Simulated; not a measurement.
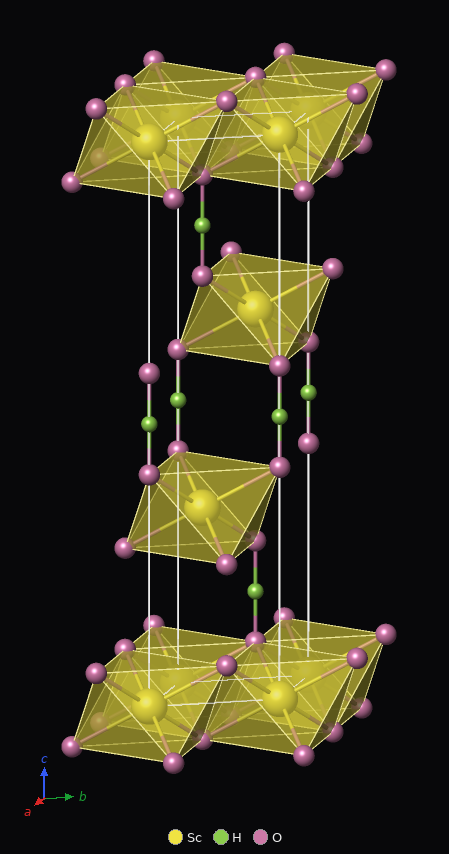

A polyhedral rendering, viewed slightly off an axis. The edges of the conventional unit cell are marked. A few atoms beyond the faces are included.

ScHO2, space group R-3m (No. 166), a = 3.20 Å, b = 3.20 Å, c = 13.42 Å, α = 90.00°, β = 90.00°, γ = 120.00°.

Results below were computed with G0W0 on r2SCAN, plane waves, PAW; the settings were wavefunction cutoff 500 eV, k-points about 0.39 Å⁻¹ apart, no spin polarisation.

What does the calculation say: metal or gapped?

An insulator with a GW gap of 6.52 eV on the k-mesh; by the Kohn–Sham levels that the GW step starts from, with a gap of 4.59 eV, indirect; the smallest direct gap is 4.96 eV.

The structure comes from a structure listed in the Materials Project. Earlier steps of the study may have refined or changed the cell and positions. The program was used for an electronic-structure calculation on it.

Timing: the run behind this (4 atoms in its input) needed 2.2 min of wall time on 2 threads of Arm Neoverse V1, with a peak memory of 0.49 GiB. The host was shared, so the time is rough. The program was a development build.
